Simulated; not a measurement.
# Te2Pt: a line through a two-coordinate scan

One line of a two-coordinate grid on Te₂Pt (P-3m1, No. 164; 3 atoms in the cell): shift of Te1 along [0 0 1] is varied, at volume per atom at fixed shape = 24.91 Å³.

The COD entry's cell or inner coordinates are ideal or old and differ from later refinements, so a difference from it is no clean test against experiment.

Computed with an electronic-structure code (DFT PBEsol, scalar-relativistic, plane waves, PAW, unless a step's input says otherwise).

16 further runs of the same task are left out: 16 set aside as unsound or not needed.

## Step 1: The structure to begin with

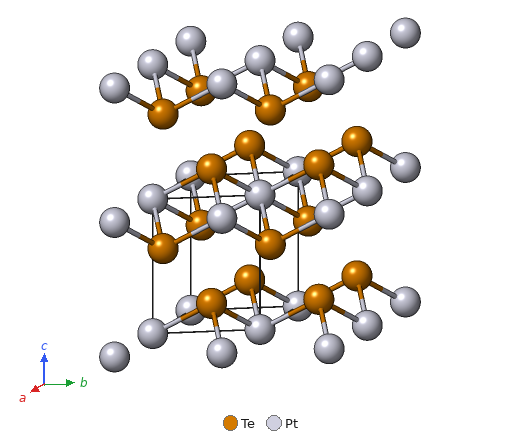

The starting structure, seen slightly off an axis (tellurium orange, platinum light grey). 2×2×2 cells are drawn. Atoms on the faces are drawn again on the opposite ones.

Structure file:

```xyz
3
Lattice="4.0444 0.0000 0.0000 -2.0222 3.5025 0.0000 0.0000 0.0000 5.1376" Properties=species:S:1:pos:R:3 pbc="T T T"
Te    0.0000    2.3350    1.3462
Te    2.0222    1.1675    3.7914
Pt    0.0000    0.0000    0.0000
```

This cell was relaxed beforehand with the same method: volume 24.26 Å³/atom, gap on the mesh none (metal).

## Step 2: Plan of the line

Atoms count from 1 in the order of the input.

The energy is mapped over a free internal coordinate and the cell.

- shift of Te1 along [0 0 1], its symmetry partners moved as symmetry demands (measured in the relaxed cell): 7 values from −0.323 to 0.323 Å
- volume per atom at fixed shape: 7 values from 22.32 to 26.20 Å³

Nothing else is relaxed (all other coordinates fixed). Energies count from the relaxed crystal. Points are written as (first, second).

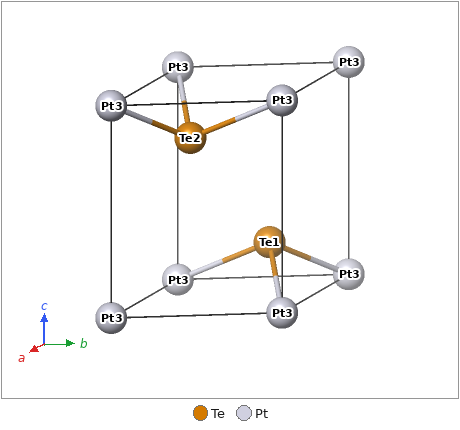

The geometry at (−0.215 Å, 24.91 Å³).

## Step 3: The run at (−0.215 Å, 24.91 Å³)

input.yaml

```yaml
crystal:
  lattice:
    - [4.0800280615, 0.0, 0.0]
    - [-2.0400140307, 3.5334079494, 0.0]
    - [0.0, 0.0, 5.1828460236]
  atoms:
    - { symbol: Te, position: [0.3333333333, 0.6666666667, 0.2201204795] }
    - { symbol: Te, position: [0.6666666667, 0.3333333333, 0.7798795205] }
    - { symbol: Pt, position: [0.0, 0.0, 0.0] }
basis:
  ecutwfc: 420
kpoints:
  mp_grid: { grid: [12, 12, 8] }
hamiltonian:
  xc: pbesol
  pseudopotentials: { kind: paw, paw: { folder: soft_1 } }
scf:
  occupations: { method: gaussian, width: 0.15 }
output:
  forces: true
  stress: true
  eigenvalues: true
```

The run is started by

```bash
dft run input.yaml --threads 1 --pin off --max-ram 2048MiB --backend cpu --events-out ev --progress --plain --runs-dir out
```

The program printed (excerpt; [...] marks lines left out):

```text
Warning: <dir> the record states the generating functional pbe (its physics header spells it `PBE`), which answers neither for hamiltonian.xc's functional nor for the pbesol family's — results may be inconsistent (PPs are generated against a specific XC)
[...]
Warning: RAYON_NUM_THREADS=1 ignored (pool sized by the plan → 1); use --threads N
[...]
Pseudopotentials: kind: paw
Pseudopotential: Te, paw, valence charge 16, recommended cutoff 420 eV (normal), <dir>
Pseudopotential: Pt, paw, valence charge 18, recommended cutoff 420 eV (normal), <dir>
Functional definition: PBEsol
[...]
Crystal: 3 atoms, lattice volume = 74.718 Å³
Basis set: ecut = 420 eV, 1433 PW (Γ), exchange–correlation on 60×60×72 points (8 copies of the dense FFT grid, shifted against one another)
Bands: 30, of which v1, the nominal top of the filled ones, is band 25 counted from 1 (24 counted from 0)
Symmetry: 12 space group operations
Space group: P-3m1 (ITA 164), of the structure as read, at distance tolerance 4.2e-5 Å
k-points: 131 of 1152
[...]
SCF iter   1: F=—  HF=-26190.432397 eV  |F-HF|=—  |Δ(HF+E_count)|=         —  Δρ=7.78e-2  dr2=5.92e0  ethr=3.10e-3  ⟨swp⟩=7.3  Hψ=18122  notcnv=0
[...]
SCF iter   8: F=-26189.370307 eV  HF=-26189.370307 eV  |F-HF|=1.75e-9  |Δ(HF+E_count)|=   5.18e-8  Δρ=1.77e-6  dr2=3.13e-9  ethr=2.00e-10  ⟨swp⟩=4.0  Hψ=12482  notcnv=0
[...]
SCF converged after 8 iterations
Free energy (F): -26189.370307 eV
[...]
E sigma→0 (E₀):  -26189.363642 eV
Entropy (-TS):   -0.013328 eV (-4.443 meV/atom)
Fermi energy:    13.627569 eV
[...]
--- Forces (eV/Å), atoms counted from 1 ---
  atom   1  Te     0.00000000    -0.00000000     2.34948209
  atom   2  Te     0.00000000     0.00000000    -2.34948209
  atom   3  Pt     0.00000000    -0.00000000     0.00000000
[...]
--- Stress (GPa, compression-positive) ---
        8.323485      -0.000000      -0.000000
       -0.000000       8.323485      -0.000000
       -0.000000      -0.000000       9.051410
  P = ⅓ Tr σ = 8.5661 GPa (85.661 kbar)
--- Band table (eV; the first three rows and the last of 131) ---
[...]
```

It took 5.1 s on 1 thread of AMD EPYC 9R45 (Zen 5), shared host; peak memory 0.55 GiB.

On the map this point reads 151 meV/atom.

## Step 4: The run at (−0.108 Å, 24.91 Å³)

Changes to input.yaml since step 3:

```diff
@@ -6,4 +6,4 @@
   atoms:
-    - { symbol: Te, position: [0.3333333333, 0.6666666667, 0.2201204795] }
-    - { symbol: Te, position: [0.6666666667, 0.3333333333, 0.7798795205] }
+    - { symbol: Te, position: [0.3333333333, 0.6666666667, 0.2410642672] }
+    - { symbol: Te, position: [0.6666666667, 0.3333333333, 0.7589357328] }
     - { symbol: Pt, position: [0.0, 0.0, 0.0] }
```

The run is started by

```bash
dft run input.yaml --threads 1 --pin off --max-ram 2048MiB --backend cpu --events-out ev --progress --plain --runs-dir out
```

The program printed (excerpt; [...] marks lines left out):

```text
Warning: <dir> the record states the generating functional pbe (its physics header spells it `PBE`), which answers neither for hamiltonian.xc's functional nor for the pbesol family's — results may be inconsistent (PPs are generated against a specific XC)
[...]
Warning: RAYON_NUM_THREADS=1 ignored (pool sized by the plan → 1); use --threads N
[...]
[... 4 set-up lines as earlier in the session ...]
[...]
Crystal: 3 atoms, lattice volume = 74.718 Å³
Basis set: ecut = 420 eV, 1433 PW (Γ), exchange–correlation on 60×60×72 points (8 copies of the dense FFT grid, shifted against one another)
Bands: 30, of which v1, the nominal top of the filled ones, is band 25 counted from 1 (24 counted from 0)
[... 2 set-up lines as earlier in the session ...]
k-points: 131 of 1152
[...]
SCF iter   1: F=—  HF=-26190.797968 eV  |F-HF|=—  |Δ(HF+E_count)|=         —  Δρ=7.84e-2  dr2=6.10e0  ethr=3.10e-3  ⟨swp⟩=7.3  Hψ=18042  notcnv=0
[...]
SCF iter   8: F=-26189.729816 eV  HF=-26189.729816 eV  |F-HF|=3.24e-8  |Δ(HF+E_count)|=   2.07e-8  Δρ=5.79e-6  dr2=4.33e-8  ethr=2.00e-10  ⟨swp⟩=9.4  Hψ=18518  notcnv=0
[...]
SCF converged after 8 iterations
Free energy (F): -26189.729816 eV
[...]
E sigma→0 (E₀):  -26189.722774 eV
Entropy (-TS):   -0.014083 eV (-4.694 meV/atom)
Fermi energy:    13.414278 eV
[...]
--- Forces (eV/Å), atoms counted from 1 ---
  atom   1  Te    -0.00000000    -0.00000000     0.98201164
  atom   2  Te     0.00000000     0.00000000    -0.98201164
  atom   3  Pt    -0.00000000     0.00000000     0.00000000
[...]
--- Stress (GPa, compression-positive) ---
        1.632563       0.000000      -0.000000
        0.000000       1.632563      -0.000000
       -0.000000      -0.000000       3.184984
  P = ⅓ Tr σ = 2.1500 GPa (21.500 kbar)
--- Band table (eV; the first three rows and the last of 131) ---
[...]
```

Run time: 5 s. Hardware: 1 thread of AMD EPYC 9R45 (Zen 5), shared host; peak memory 0.55 GiB.

On the map this point reads 31 meV/atom.

## Step 5: Point (0.000 Å, 24.91 Å³)

Changes to input.yaml since step 4:

```diff
@@ -6,4 +6,4 @@
   atoms:
-    - { symbol: Te, position: [0.3333333333, 0.6666666667, 0.2410642672] }
-    - { symbol: Te, position: [0.6666666667, 0.3333333333, 0.7589357328] }
+    - { symbol: Te, position: [0.3333333333, 0.6666666667, 0.2620275194] }
+    - { symbol: Te, position: [0.6666666667, 0.3333333333, 0.7379724806] }
     - { symbol: Pt, position: [0.0, 0.0, 0.0] }
```

The run is started by

```bash
dft run input.yaml --threads 1 --pin off --max-ram 2048MiB --backend cpu --events-out ev --progress --plain --runs-dir out
```

The program printed (excerpt; [...] marks lines left out):

```text
[...]
SCF converged after 9 iterations
Free energy (F): -26189.806166 eV
[...]
E sigma→0 (E₀):  -26189.798452 eV
Entropy (-TS):   -0.015428 eV (-5.143 meV/atom)
Fermi energy:    13.218949 eV
[...]
--- Forces (eV/Å), atoms counted from 1 ---
  atom   1  Te    -0.00000000    -0.00000000    -0.23166487
  atom   2  Te     0.00000000     0.00000000     0.23166487
  atom   3  Pt    -0.00000000    -0.00000000     0.00000000
[...]
--- Stress (GPa, compression-positive) ---
       -2.944612       0.000000      -0.000000
        0.000000      -2.944612      -0.000000
       -0.000000      -0.000000      -2.157215
  P = ⅓ Tr σ = -2.6821 GPa (-26.821 kbar)
--- Band table (eV; the first three rows and the last of 131) ---
[...]
```

It took 5.2 s on 1 thread of AMD EPYC 9R45 (Zen 5), shared host; peak memory 0.55 GiB.

That is 6 meV/atom from the zero.

## Step 6: The run at (0.108 Å, 24.91 Å³)

Changes to input.yaml since step 5:

```diff
@@ -6,4 +6,4 @@
   atoms:
-    - { symbol: Te, position: [0.3333333333, 0.6666666667, 0.2620275194] }
-    - { symbol: Te, position: [0.6666666667, 0.3333333333, 0.7379724806] }
+    - { symbol: Te, position: [0.3333333333, 0.6666666667, 0.2829907716] }
+    - { symbol: Te, position: [0.6666666667, 0.3333333333, 0.7170092284] }
     - { symbol: Pt, position: [0.0, 0.0, 0.0] }
```

The run is started by

```bash
dft run input.yaml --threads 1 --pin off --max-ram 2048MiB --backend cpu --events-out ev --progress --plain --runs-dir out
```

The program printed (excerpt; [...] marks lines left out):

```text
Warning: <dir> the record states the generating functional pbe (its physics header spells it `PBE`), which answers neither for hamiltonian.xc's functional nor for the pbesol family's — results may be inconsistent (PPs are generated against a specific XC)
[...]
Warning: RAYON_NUM_THREADS=1 ignored (pool sized by the plan → 1); use --threads N
[...]
[... 4 set-up lines as earlier in the session ...]
[...]
Crystal: 3 atoms, lattice volume = 74.718 Å³
Basis set: ecut = 420 eV, 1433 PW (Γ), exchange–correlation on 60×60×72 points (8 copies of the dense FFT grid, shifted against one another)
Bands: 30, of which v1, the nominal top of the filled ones, is band 25 counted from 1 (24 counted from 0)
[... 2 set-up lines as earlier in the session ...]
k-points: 131 of 1152
[...]
SCF iter   1: F=—  HF=-26190.636900 eV  |F-HF|=—  |Δ(HF+E_count)|=         —  Δρ=7.73e-2  dr2=6.11e0  ethr=3.10e-3  ⟨swp⟩=7.2  Hψ=17815  notcnv=0
[...]
SCF iter   8: F=-26189.648404 eV  HF=-26189.648404 eV  |F-HF|=2.56e-8  |Δ(HF+E_count)|=   1.17e-7  Δρ=8.17e-6  dr2=9.10e-8  ethr=2.00e-10  ⟨swp⟩=7.8  Hψ=21543  notcnv=0
[...]
SCF converged after 8 iterations
Free energy (F): -26189.648404 eV
[...]
E sigma→0 (E₀):  -26189.640967 eV
Entropy (-TS):   -0.014875 eV (-4.958 meV/atom)
Fermi energy:    13.088589 eV
[...]
--- Forces (eV/Å), atoms counted from 1 ---
  atom   1  Te    -0.00000000    -0.00000000    -1.18526871
  atom   2  Te     0.00000000     0.00000000     1.18526871
  atom   3  Pt     0.00000000    -0.00000000     0.00000000
[...]
--- Stress (GPa, compression-positive) ---
       -5.755008       0.000000      -0.000000
        0.000000      -5.755008      -0.000000
       -0.000000      -0.000000      -5.944780
  P = ⅓ Tr σ = -5.8183 GPa (-58.183 kbar)
--- Band table (eV; the first three rows and the last of 131) ---
[...]
```

Wall time 5 s (1 thread of AMD EPYC 9R45 (Zen 5), shared host); peak memory 0.52 GiB.

Energy on the map's scale: 58 meV/atom.

## Step 7: Changed: ecutwfc 58.8 Ry

Changes to input.yaml since step 6:

```diff
@@ -10,3 +10,3 @@
 basis:
-  ecutwfc: 420
+  ecutwfc: "58.8 Ry"
 kpoints:
@@ -20,3 +20,3 @@
   forces: true
+  eigenvalues: true
   stress: true
-  eigenvalues: true
```

The run is started by

```bash
dft run input.yaml --threads 1 --pin off --max-ram 2048MiB --backend cpu --events-out ev --progress --plain --runs-dir out
```

The program printed (excerpt; [...] marks lines left out):

```text
Warning: <dir> the record states the generating functional pbe (its physics header spells it `PBE`), which answers neither for hamiltonian.xc's functional nor for the pbesol family's — results may be inconsistent (PPs are generated against a specific XC)
[...]
Warning: RAYON_NUM_THREADS=1 ignored (pool sized by the plan → 1); use --threads N
[...]
[... 4 set-up lines as earlier in the session ...]
[...]
Crystal: 3 atoms, lattice volume = 74.718 Å³
Basis set: ecut = 800.0147556320471 eV, 3863 PW (Γ), exchange–correlation on 80×80×96 points (8 copies of the dense FFT grid, shifted against one another)
Bands: 30, of which v1, the nominal top of the filled ones, is band 25 counted from 1 (24 counted from 0)
[... 2 set-up lines as earlier in the session ...]
k-points: 131 of 1152
[...]
SCF iter   1: F=—  HF=-26190.642683 eV  |F-HF|=—  |Δ(HF+E_count)|=         —  Δρ=7.73e-2  dr2=6.10e0  ethr=3.10e-3  ⟨swp⟩=7.4  Hψ=18309  notcnv=0
[...]
SCF iter   8: F=-26189.654086 eV  HF=-26189.654086 eV  |F-HF|=2.59e-8  |Δ(HF+E_count)|=   1.23e-7  Δρ=8.16e-6  dr2=9.15e-8  ethr=2.00e-10  ⟨swp⟩=8.3  Hψ=22260  notcnv=0
[...]
SCF converged after 8 iterations
Free energy (F): -26189.654086 eV
[...]
E sigma→0 (E₀):  -26189.646648 eV
Entropy (-TS):   -0.014877 eV (-4.959 meV/atom)
Fermi energy:    13.088282 eV
[...]
--- Forces (eV/Å), atoms counted from 1 ---
  atom   1  Te    -0.00000000    -0.00000000    -1.18712001
  atom   2  Te     0.00000000     0.00000000     1.18712001
  atom   3  Pt     0.00000000     0.00000000     0.00000000
[...]
--- Stress (GPa, compression-positive) ---
       -5.770424       0.000000      -0.000000
        0.000000      -5.770424      -0.000000
       -0.000000      -0.000000      -5.958062
  P = ⅓ Tr σ = -5.8330 GPa (-58.330 kbar)
--- Band table (eV; the first three rows and the last of 131) ---
[...]
```

Wall time 12 s (1 thread of AMD EPYC 9R45 (Zen 5), shared host); peak memory 0.83 GiB.

```
    run     ending  energy change  pressure (GPa)  gap (eV)  force (eV/Å)  cycles  time
 step 6  converged              0            -5.8      0.00          1.19       8   5 s
variant  converged  -1.9 meV/atom            -5.8      0.00          1.19       8  12 s
```

Changing the cutoff moves the energy by -1.9 meV/atom. More plane waves (800.015 against 420 eV) lower the energy, so the reference carries about that much basis error. Cost: 12 s against 5 s.

## Step 8: Point (0.215 Å, 24.91 Å³)

Changes to input.yaml since step 6:

```diff
@@ -6,4 +6,4 @@
   atoms:
-    - { symbol: Te, position: [0.3333333333, 0.6666666667, 0.2829907716] }
-    - { symbol: Te, position: [0.6666666667, 0.3333333333, 0.7170092284] }
+    - { symbol: Te, position: [0.3333333333, 0.6666666667, 0.3039345593] }
+    - { symbol: Te, position: [0.6666666667, 0.3333333333, 0.6960654407] }
     - { symbol: Pt, position: [0.0, 0.0, 0.0] }
```

The run is started by

```bash
dft run input.yaml --threads 1 --pin off --max-ram 2048MiB --backend cpu --events-out ev --progress --plain --runs-dir out
```

The program printed (excerpt; [...] marks lines left out):

```text
[...]
SCF converged after 8 iterations
Free energy (F): -26189.297982 eV
[...]
E sigma→0 (E₀):  -26189.290931 eV
Entropy (-TS):   -0.014102 eV (-4.701 meV/atom)
Fermi energy:    12.983556 eV
[...]
--- Forces (eV/Å), atoms counted from 1 ---
  atom   1  Te     0.00000000     0.00000000    -2.05282997
  atom   2  Te    -0.00000000    -0.00000000     2.05282997
  atom   3  Pt    -0.00000000     0.00000000     0.00000000
[...]
--- Stress (GPa, compression-positive) ---
       -6.839844       0.000000      -0.000000
        0.000000      -6.839844      -0.000000
       -0.000000      -0.000000      -7.664961
  P = ⅓ Tr σ = -7.1149 GPa (-71.149 kbar)
--- Band table (eV; the first three rows and the last of 131) ---
[...]
```

Run time: 5.7 s. Hardware: 1 thread of AMD EPYC 9R45 (Zen 5), shared host; peak memory 0.55 GiB.

Energy on the map's scale: 175 meV/atom.

## Step 9: The run at (0.323 Å, 24.91 Å³)

Changes to input.yaml since step 8:

```diff
@@ -6,4 +6,4 @@
   atoms:
-    - { symbol: Te, position: [0.3333333333, 0.6666666667, 0.3039345593] }
-    - { symbol: Te, position: [0.6666666667, 0.3333333333, 0.6960654407] }
+    - { symbol: Te, position: [0.3333333333, 0.6666666667, 0.3248978114] }
+    - { symbol: Te, position: [0.6666666667, 0.3333333333, 0.6751021886] }
     - { symbol: Pt, position: [0.0, 0.0, 0.0] }
```

The run is started by

```bash
dft run input.yaml --threads 1 --pin off --max-ram 2048MiB --backend cpu --events-out ev --progress --plain --runs-dir out
```

The program printed (excerpt; [...] marks lines left out):

```text
[...]
SCF converged after 9 iterations
Free energy (F): -26188.743597 eV
[...]
E sigma→0 (E₀):  -26188.735203 eV
Entropy (-TS):   -0.016788 eV (-5.596 meV/atom)
Fermi energy:    12.978866 eV
[...]
--- Forces (eV/Å), atoms counted from 1 ---
  atom   1  Te     0.00000000     0.00000000    -3.08999662
  atom   2  Te    -0.00000000    -0.00000000     3.08999662
  atom   3  Pt    -0.00000000     0.00000000     0.00000000
[...]
--- Stress (GPa, compression-positive) ---
       -6.018467       0.000000      -0.000000
        0.000000      -6.018467      -0.000000
       -0.000000      -0.000000      -6.956849
  P = ⅓ Tr σ = -6.3313 GPa (-63.313 kbar)
--- Band table (eV; the first three rows and the last of 131) ---
[...]
```

Wall time 5 s (1 thread of AMD EPYC 9R45 (Zen 5), shared host); peak memory 0.55 GiB.

Energy on the map's scale: 360 meV/atom.

## Step 10: The line in numbers

```
shift of Te1 along [0 0 1], its symmetry partners moved as symmetry demands (measured in the relaxed cell) (Å)  step  energy (meV/atom)  slope (meV/atom per Å)  pressure (GPa)  largest force on an atom (eV/Å)
                                                                                                        −0.323     –                366                   −2428            16.1                             3.61
                                                                                                        −0.215     3                151                   −1580             8.6                             2.35
                                                                                                        −0.108     4                 31                    −660             2.1                             0.98
                                                                                                         0.000     5                  6                     156            −2.7                             0.23
                                                                                                         0.108     6                 58                     797            −5.8                             1.19
                                                                                                         0.215     8                175                    1381            −7.1                             2.05
                                                                                                         0.323     9                360                    2078            −6.3                             3.09
```

Energies count from the relaxed crystal. Rows without a step come from runs not printed here or follow by symmetry. Slopes come from the forces (and the stress, where the cell changes), not from differences of energies.

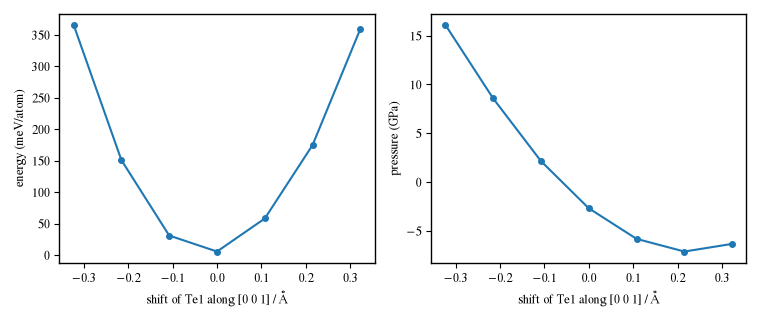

Energy and pressure along the line.

```
                                              run        outcome
step 7, run with ecutwfc 58.8 Ry (against step 6)  -1.9 meV/atom
```

Along the line the energy is lowest at 0.000 Å, 6 meV/atom from the zero. Energies and slopes round the minimum, fitted together, put the minimum at −0.0226 Å, with a curvature of about 7100 meV/atom per Å². The highest point computed, at −0.323 Å, lies 360 meV/atom above the lowest. This is one cut through a surface in two coordinates; the map's lowest point lies off it. The runs treat Pt, Te without spin-orbit coupling.
